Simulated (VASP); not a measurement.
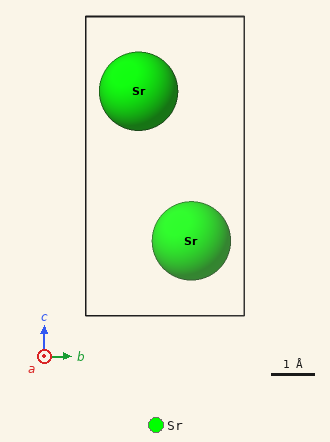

**Figure 1.** The structure as given in the input (spheres-only view of the cell of the calculation, along the a axis).

Single-point calculation, with input and output: Sr

The run: single-point calculation of Sr (P6₃/mmc, 2 atoms in the cell). Method and program: Kohn-Sham DFT of a periodic cell, PBE, VASP PAW PBE potentials, recommended, no spin polarisation (VASP 6.6.1).

The structure derives from an entry of the Crystallography Open Database. It belongs to a series of runs on one base structure; here: grid = ENCUT=300 k=4x4x3 ISMEAR=0 SIGMA=0.15 PREC=Accurate EDIFF=1e-06 LREAL=False ADDGRID=False LASPH=True.

OSZICAR:
```
N       E                     dE             d eps       ncg     rms          rms(c)
DAV:   1     0.718650175620E+02    0.71865E+02   -0.73349E+03   296   0.649E+02
DAV:   2     0.358366217013E+01   -0.68281E+02   -0.67419E+02   362   0.177E+02
DAV:   3    -0.322166403336E+01   -0.68053E+01   -0.67918E+01   506   0.331E+01
DAV:   4    -0.331142468342E+01   -0.89761E-01   -0.89716E-01   384   0.417E+00
DAV:   5    -0.331232872844E+01   -0.90405E-03   -0.90402E-03   430   0.390E-01    0.160E+01
DAV:   6    -0.331448093318E+01   -0.21522E-02   -0.12679E-02   368   0.107E+00    0.901E+00
DAV:   7    -0.331685532144E+01   -0.23744E-02   -0.21914E-02   324   0.137E+00    0.412E-01
DAV:   8    -0.331692684086E+01   -0.71519E-04   -0.32716E-03   430   0.254E-01    0.125E-01
DAV:   9    -0.331699013089E+01   -0.63290E-04   -0.16125E-04   408   0.580E-02    0.475E-02
DAV:  10    -0.331703274971E+01   -0.42619E-04   -0.17856E-05   335   0.307E-02    0.183E-02
DAV:  11    -0.331703072198E+01    0.20277E-05   -0.95404E-07   318   0.694E-03    0.414E-03
DAV:  12    -0.331702879289E+01    0.19291E-05   -0.51624E-07   245   0.460E-03    0.363E-03
DAV:  13    -0.331702945730E+01   -0.66441E-06   -0.70392E-08   185   0.180E-03
   1 F= -.33170295E+01 E0= -.33029510E+01  d E =-.281569E-01
```

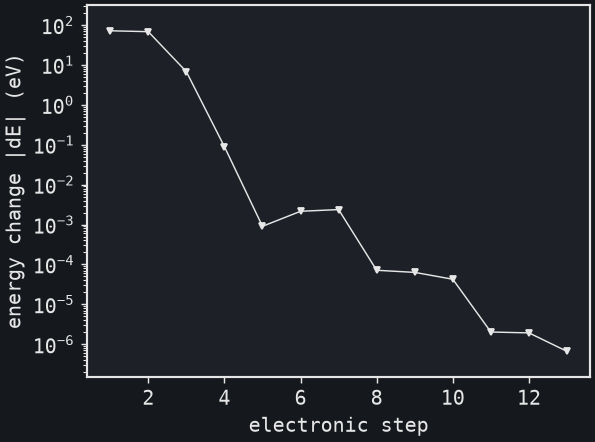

**Figure 2.** Convergence of the self-consistent field: energy change |dE| against the electronic step. It takes 13 electronic steps. The density is held fixed in the first few steps, and dE rises again when its update begins.

Parts of OUTCAR:
```
SYSTEM = Sr
   EDIFF = 1E-6
   ENCUT = 300
   GGA = PE
   ISIF = 2
   ISMEAR = 0
   LASPH = .True.
   LREAL = .False.
   NELM = 100
   PREC = Accurate

 Found      8 irreducible k-points:

 Following reciprocal coordinates:
            Coordinates               Weight
  0.000000  0.000000  0.000000      1.000000
  0.250000  0.000000  0.000000      6.000000
  0.500000  0.000000  0.000000      3.000000
  0.250000  0.250000  0.000000      6.000000
  0.000000  0.000000  0.333333      2.000000
  0.250000  0.000000  0.333333     12.000000
   k-points           NKPTS =      8   k-points in BZ     NKDIM =      8   number of bands    NBANDS=     17
   number of dos      NEDOS =    301   number of ions     NIONS =      2
   total plane-waves  NPLWV =  23040
   dimension x,y,z NGX =    24 NGY =   24 NGZ =   40
   dimension x,y,z NGXF=    48 NGYF=   48 NGZF=   80
   ions per type =               2
   NGX,Y,Z   is equivalent  to a cutoff of   9.26,  9.26,  9.43 a.u.
   NGXF,Y,Z  is equivalent  to a cutoff of  18.51, 18.51, 18.86 a.u.
 SYSTEM =  Sr
   PREC   = accura    normal or accurate (medium, high low for compatibility)
   ISTART =      0    job   : 0-new  1-cont  2-samecut
   ICHARG =      2    charge: 1-file 2-atom 10-const
   ISPIN  =      1    spin polarized calculation?
   LNONCOLLINEAR =      F non collinear calculations
   LSORBIT =      F    spin-orbit coupling
   LASPH  =      T    aspherical Exc in radial PAW
   ENCUT  =  300.0 eV  22.05 Ry    4.70 a.u.   6.09  6.09  9.96*2*pi/ulx,y,z
   NELM   =    100;   NELMIN=  2; NELMDL= -5     # of ELM steps
   EDIFF  = 0.1E-05   stopping-criterion for ELM
   LREAL  =      F    real-space projection
   EDIFFG = 0.1E-04   stopping-criterion for IOM
   NSW    =      0    number of steps for IOM
   IBRION =     -1    ionic relax: 0-MD 1-quasi-New 2-CG
   NFREE  =      0    steps in history (QN), initial steepest desc. (CG)
   ISIF   =      2    stress and relaxation
   ISYM   =      2    0-nonsym 1-usesym 2-fastsym
   POTIM  = 0.5000    time-step for ionic-motion
   TEBEG  =    0.0;   TEEND  =   0.0 temperature during run
   PSTRESS=    0.0 pullay stress
   NELECT =      20.0000    total number of electrons
   NUPDOWN=      -1.0000    fix difference up-down
   EMIN   =  10.00;   EMAX   =-10.00  energy-range for DOS
   EFERMI =   0.00;   METHOD = LEGACY
   ISMEAR =     0;   SIGMA  =   0.15  broadening in eV -4-tet -1-fermi 0-gaus
   EFERMI_NEDOS =   21; number of points for ismear=-14 and -15
   IALGO  =     38    algorithm
   IMIX   =      4    mixing-type and parameters
     AMIX     =   0.40;   BMIX     =  1.00
     AMIX_MAG =   1.60;   BMIX_MAG =  1.00
  volume/ion in A,a.u.               =      56.71       382.68
  Fermi-wavevector in a.u.,A,eV,Ry     =   0.918037  1.734838 11.466874  0.842791
  Thomas-Fermi vector in A             =   2.043073
   LORBIT       =      0    0 simple, 1 ext, 2 COOP (PROOUT), +10 PAW based schemes
   GGA     = PE    functional components
   LHFCALC =     F    Hartree Fock is set to
   AEXX    =    0.0000 exact exchange contribution
   IVDW    =     0    specifies the selected vdW correction
   LEPSILON=     F    determine dielectric tensor
   LRPA    =     F    only Hartree local field effects (RPA)
 non-spin polarized calculation
 Gauss-broadening in eV      SIGMA  =   0.15
  energy-cutoff  :      300.00
  volume of cell :      113.42
 maximum number of plane-waves:      1356
   NGX = 13   NGY = 13   NGZ = 19

 number of electron      20.0000002 magnetization

 Free energy of the ion-electron system (eV)
  ---------------------------------------------------
  ext. energy  EPLUGINS =         0.00000000
  ---------------------------------------------------
  free energy    TOTEN  =        -3.31702946 eV

  energy without entropy =       -3.28887257  energy(sigma->0) =       -3.30295101

 E-fermi :   1.5005     XC(G=0):  -7.2605     alpha+bet : -5.9501

 val. band max:        1.4818721471   @ k =   0.2500   0.0000   0.0000
 cond. band min:       1.5015138122   @ k =   0.0000   0.0000   0.0000
 fundamental gap:      0.0196416651
 Fermi energy:         1.5005434882

 k-point     1 :       0.0000    0.0000    0.0000
  band No.  band energies     occupation
      1     -35.2007      2.00000
      2     -35.1888      2.00000
      3     -17.2563      2.00000
      4     -17.1197      2.00000
      5     -17.1197      2.00000
      6     -17.0959      2.00000
      7     -17.0959      2.00000
      8     -17.0822      2.00000
      9      -2.1232      2.00000
     10       0.3593      2.00000
     11       1.5015      0.99270
     12       3.7473      0.00000
     13       3.7473      0.00000
     14       3.7519      0.00000
     15       4.1400      0.00000
     16       4.1400      0.00000
     17       4.6493      0.00000

 k-point     2 :       0.2500    0.0000    0.0000
  band No.  band energies     occupation
      1     -35.1951      2.00000
      2     -35.1863      2.00000
      3     -17.2249      2.00000
      4     -17.1871      2.00000
      5     -17.1636      2.00000
      6     -17.1404      2.00000
      7     -17.1077      2.00000
      8     -17.0955      2.00000
      9      -1.2969      2.00000
     10       1.1597      1.99869
     11       1.4819      1.13973
     12       2.4733      0.00000
     13       3.2280      0.00000
     14       3.5929      0.00000
     15       4.0427      0.00000
     16       4.5139      0.00000
     17       4.5275      0.00000

 k-point     3 :       0.5000    0.0000    0.0000
  band No.  band energies     occupation
      1     -35.1887      2.00000
      2     -35.1848      2.00000
      3     -17.2549      2.00000
      4     -17.2283      2.00000
      5     -17.1795      2.00000
      6     -17.1599      2.00000
      7     -17.1229      2.00000
      8     -17.1202      2.00000
      9       0.3711      2.00000
     10       0.9324      2.00000
     11       1.5772      0.47008
     12       1.7362      0.02632
     13       2.7628      0.00000
     14       3.3190      0.00000
     15       3.6509      0.00000
     16       5.6829      0.00000
     17       6.2089      0.00000

 k-point     4 :       0.2500    0.2500    0.0000
  band No.  band energies     occupation
      1     -35.1887      2.00000
      2     -35.1848      2.00000
      3     -17.2257      2.00000
      4     -17.2148      2.00000
      5     -17.1800      2.00000
      6     -17.1742      2.00000
      7     -17.1499      2.00000
      8     -17.1225      2.00000
      9       0.1100      2.00000
     10       1.6733      0.10333
     11       1.7063      0.05236
     12       1.7281      0.03192
     13       3.0003      0.00000
     14       3.0886      0.00000
     15       3.1330      0.00000
     16       4.9497      0.00000
     17       5.1259      0.00000

 k-point     5 :       0.0000    0.0000    0.3333
  band No.  band energies     occupation
      1     -35.1977      2.00000
      2     -35.1918      2.00000
      3     -17.2137      2.00000
      4     -17.1264      2.00000
      5     -17.1138      2.00000
      6     -17.1138      2.00000
      7     -17.1018      2.00000
      8     -17.1018      2.00000
      9      -1.6997      2.00000
     10      -0.5986      2.00000
     11       2.2381      0.00000
     12       3.2302      0.00000
     13       3.6864      0.00000
     14       3.6864      0.00000
     15       3.8861      0.00000
     16       3.8861      0.00000
     17       5.1692      0.00000

 k-point     6 :       0.2500    0.0000    0.3333
  band No.  band energies     occupation
      1     -35.1929      2.00000
      2     -35.1885      2.00000
      3     -17.2168      2.00000
      4     -17.1858      2.00000
      5     -17.1563      2.00000
      6     -17.1322      2.00000
      7     -17.1159      2.00000
      8     -17.1129      2.00000
      9      -0.9166      2.00000
     10       0.0999      2.00000
     11       2.1557      0.00000
     12       2.6222      0.00000
     13       3.1110      0.00000
     14       3.2267      0.00000
     15       4.0947      0.00000
     16       4.3981      0.00000
     17       4.9819      0.00000

 [... further k-points ...]

------------------------ aborting loop because EDIFF is reached ----------------------------------------

  FORCE on cell =-STRESS in cart. coord.  units (eV):
  Direction    XX          YY          ZZ          XY          YZ          ZX
  --------------------------------------------------------------------------------------
  -------------------------------------------------------------------------------------
  Total       -0.4180101     -0.4180101      0.1783204      0.0000000      0.0000000      0.0000000
  in kB       -5.9050434     -5.9050434      2.5190531      0.0000000      0.0000000      0.0000000
  external PRESSURE =      -3.0970112 kB  Pullay stress =       0.0000000 kB

 VOLUME and BASIS-vectors are now :
 -----------------------------------------------------------------------------
  energy-cutoff  :      300.00
  volume of cell :      113.42
      direct lattice vectors                 reciprocal lattice vectors
     4.310000000  0.000000000  0.000000000     0.232018561  0.133955979  0.000000000
    -2.155000000  3.732569490  0.000000000     0.000000000  0.267911958  0.000000000
     0.000000000  0.000000000  7.050000000     0.000000000  0.000000000  0.141843972

 POSITION                                       TOTAL-FORCE (eV/Angst)
 -----------------------------------------------------------------------------------
      2.15500      1.24419      5.28750        -0.000000      0.000000      0.000000
     -0.00000      2.48838      1.76250         0.000000     -0.000000      0.000000
 -----------------------------------------------------------------------------------
    total drift:                                0.000000     -0.000000      0.000000

  FREE ENERGIE OF THE ION-ELECTRON SYSTEM (eV)
  ---------------------------------------------------
  free  energy   TOTEN  =        -3.3170294573 eV

  energy  without entropy=       -3.2888725706  energy(sigma->0) =       -3.30295101
```

CONTCAR:
```
Sr
   1.00000000000000
     4.3099999999999996    0.0000000000000000    0.0000000000000000
    -2.1549999999999998    3.7325694903000000    0.0000000000000000
     0.0000000000000000    0.0000000000000000    7.0499999999999998
  Sr
     2
Direct
     0.6666666667000030    0.3333333332999970    0.7500000000000000
     0.3333333332999970    0.6666666667000030    0.2500000000000000

  0.00000000E+00  0.00000000E+00  0.00000000E+00
  0.00000000E+00  0.00000000E+00  0.00000000E+00
```

This output came from the following input.

INCAR:
```
SYSTEM = Sr
  ADDGRID = .False.
  ALGO = Normal
  EDIFF = 1E-6
  ENCUT = 300
  GGA = PE
  ISIF = 2
  ISMEAR = 0
  LASPH = .True.
  LCHARG = .False.
  LREAL = .False.
  LWAVE = .False.
  NBANDS = 17
  NELM = 100
  PREC = Accurate
  SIGMA = 0.15
```

KPOINTS:
```
k-points
0
Gamma
  4 4 3
  0 0 0
```

POSCAR:
```
Sr
1.0
    4.3100000000      0.0000000000      0.0000000000
   -2.1550000000      3.7325694903      0.0000000000
    0.0000000000      0.0000000000      7.0500000000
Sr
2
Direct
    0.6666666667      0.3333333333      0.7500000000
    0.3333333333      0.6666666667      0.2500000000
```

Run as:
```bash
cat potpaw_PBE.64/Sr_sv/POTCAR > POTCAR
mpirun -np 1 vasp_std > vasp.out
```

Key numbers:

| quantity | value |
| --- | --- |
| outcome | converged |
| space group (tolerance 0.01 Å) | P6₃/mmc (194) |
| electrons treated | 20 |
| free energy | −3.3170 eV |
| Fermi energy | 1.501 eV |
| gap on the k-point mesh | none (metallic) |
| pressure | −0.31 GPa |
| largest force (length of the vector) | under 0.001 eV/Å |
| hardware | 1 thread of Intel Xeon (Granite Rapids), 64 GiB of memory available, shared host |
| wall time | 3.7 s |
| peak memory | 0.14 GiB |

Notes:

Settings noted for this run: grid = ENCUT=300 k=4x4x3 ISMEAR=0 SIGMA=0.15 PREC=Accurate EDIFF=1e-06 LREAL=False ADDGRID=False LASPH=True. The settings depart from the standard set-up of this series, which can bear on the numbers.
